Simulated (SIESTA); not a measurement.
# A series of single points on Cu

System: Cu (1 atom in the cell).
Method: Kohn-Sham DFT of a periodic cell, RPBE, PseudoDojo 0.4 standard, converted to PSML, no spin polarisation (SIESTA 5.4.2).

The 7 runs differ only in the geometry, by an even scaling of the cell at fixed fractional positions. The structure derives from an entry of the Crystallography Open Database.

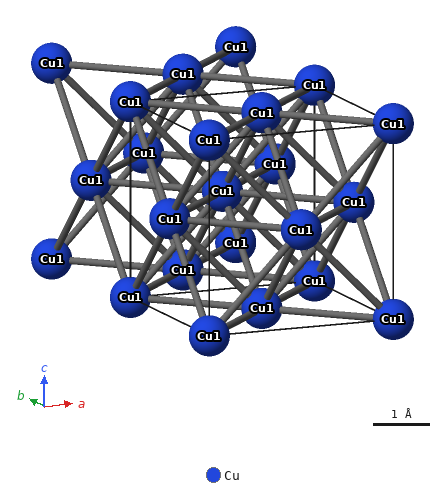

Figure 1. The structure of run 4 (ball-and-stick view of the cell 4 times as large as that of the calculation, set on its symmetry axes, repeated 1 × 2 × 1, seen slightly off an axis; atoms are numbered from 1 in the order of the input). An atom can appear more than once, as a periodic image.

**Input of run 4**
```
SystemName                      Copper
SystemLabel                     Cu
NumberOfSpecies                 1
NumberOfAtoms                   1
%block ChemicalSpeciesLabel
  1  29 Cu
%endblock ChemicalSpeciesLabel

LatticeConstant                 1.0 Ang
%block LatticeVectors
     0.0000000000     1.8075000000     1.8075000000
     1.8075000000     0.0000000000     1.8075000000
     1.8075000000     1.8075000000     0.0000000000
%endblock LatticeVectors
AtomicCoordinatesFormat         Fractional
%block AtomicCoordinatesAndAtomicSpecies
     0.0000000000     0.0000000000     0.0000000000  1  Cu
%endblock AtomicCoordinatesAndAtomicSpecies

%block kgrid.MonkhorstPack
   13   0   0  0.0
    0  13   0  0.0
    0   0  13  0.0
%endblock kgrid.MonkhorstPack
XC.Functional                   GGA
XC.Authors                      RPBE
PAO.BasisSize                   DZP
PAO.EnergyShift                 0.003 Ry
Mesh.Cutoff                     800 Ry
OccupationFunction              FD
ElectronicTemperature           0.05 eV
MaxSCFIterations                120
SCF.MustConverge                false
SCF.Mixer.Method                Pulay
SCF.Mixer.Weight                0.25
SCF.Mixer.History               8
SCF.DM.Tolerance                5.0e-05
SCF.H.Tolerance                 1.0e-03 eV
WriteForces                     true
Charge.Mulliken                 end
%block PAO.Basis
  Cu 5
  n=3 0 2
    2.369 0.000
  n=4 0 2
    7.370 0.000
  n=3 1 2
    2.657 0.000
  n=4 1 1
    7.370
  n=3 2 2
    4.898 0.000
%endblock PAO.Basis
```

Command:
```bash
siesta Cu.fdf > Cu.out 2>&1
```

Lattice vectors (Å) and fractional positions of run 4:
```
   0.000000    1.807500    1.807500
   1.807500    0.000000    1.807500
   1.807500    1.807500    0.000000
Cu  0.000000  0.000000  0.000000
```

Run 2 differs from it as follows:
```diff
-     0.0000000000     1.8075000000     1.8075000000
-     1.8075000000     0.0000000000     1.8075000000
-     1.8075000000     1.8075000000     0.0000000000
+     0.0000000000     1.7830713297     1.7830713297
+     1.7830713297     0.0000000000     1.7830713297
+     1.7830713297     1.7830713297     0.0000000000
```

**Results, with one run withheld**

| run | volume per atom (Å³) | free energy per atom, from the lowest run given (meV) | pressure (GPa) |
| --- | --- | --- | --- |
| 1 | 11.102 | 70.06 | 18.80 |
| 2 | 11.338 | ? | ? |
| 3 | 11.574 | 26.38 | 10.89 |
| 4 | 11.810 | 13.07 | 7.15 |
| 5 | 12.047 | 4.77 | 4.27 |
| 6 | 12.283 | 0.24 | 1.74 |
| 7 | 12.519 | 0.00 | −0.70 |

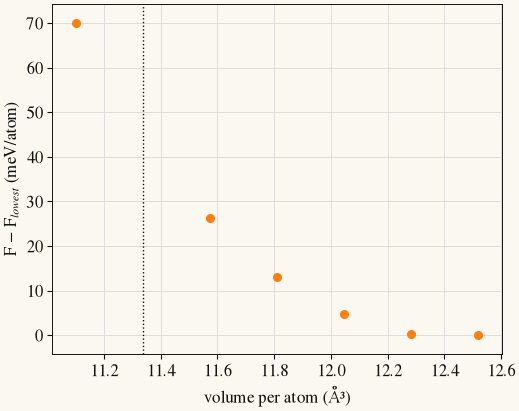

Figure 2. Free energy per atom of the runs given; the dotted line marks run 2.

What should run 2 give?

A cubic polynomial in V^(−2/3) (the Birch–Murnaghan form), fitted to the 6 runs given, misses them by at most 0.17 meV per atom. With x = V^(−2/3) − 0.19214 Å⁻², it reads F = 10.385 + 3737.7 x + 3.3449e+05 x² + 1.2875e+06 x³ (meV per atom). At run 2 it gives 45.14 meV per atom, and the run itself gives 45.28. The slope of the fit gives a pressure −dF/dV of 14.73 GPa there, and the run prints 14.80 GPa. The two needn't agree exactly: the fit is approximate, and the printed stress carries an error of its own. The fit has its minimum at 12.430 Å³ per atom, where V d²F/dV² gives 124 GPa: the bulk modulus at this level, since symmetry fixes the shape and the positions.

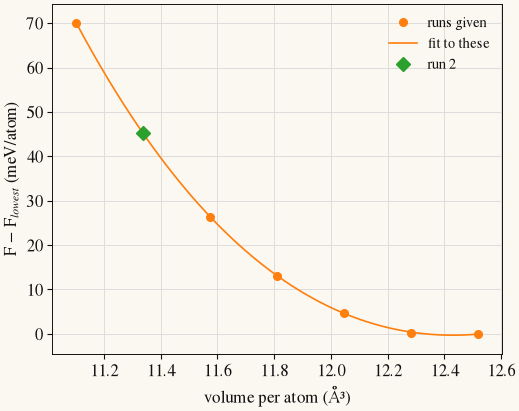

Figure 3. The fit and the withheld run.

**Some lines of the output (run 2)**
```
[...]
outcell: Cell volume (Ang**3)        :     11.3380
stepf: Fermi-Dirac step function
siesta: Etot    =     -5153.820984
siesta: FreeEng =     -5153.825246
        iscf     Eharris(eV)        E_KS(eV)     FreeEng(eV)     dDmax    Ef(eV) dHmax(eV)
siesta: E_KS(eV) =            -5160.5591
siesta: E_KS - E_eggbox =     -5160.5591
siesta: Etot    =     -5160.559080
siesta: FreeEng =     -5160.561777
siesta:         Fermi =      -1.812466
siesta: Cell volume =         11.337992 Ang**3
    Orbital volume contribution        =           0.848688 eV
```

Notes on the run: xc_check: WARNING: Pseudopotential generated with GGA PBE functional. Points of doubt noted for this run: mulliken charges mean little with such far-reaching orbitals. With a small basis of atomic orbitals these values can differ much from converged plane-wave results.

Run times: 7 timed runs behind this (RPBE single point) took 27 to 36 s of wall time each (median 31 s), on one thread of Intel Xeon Platinum 8375C (Ice Lake). The hosts were shared, so the times are rough.
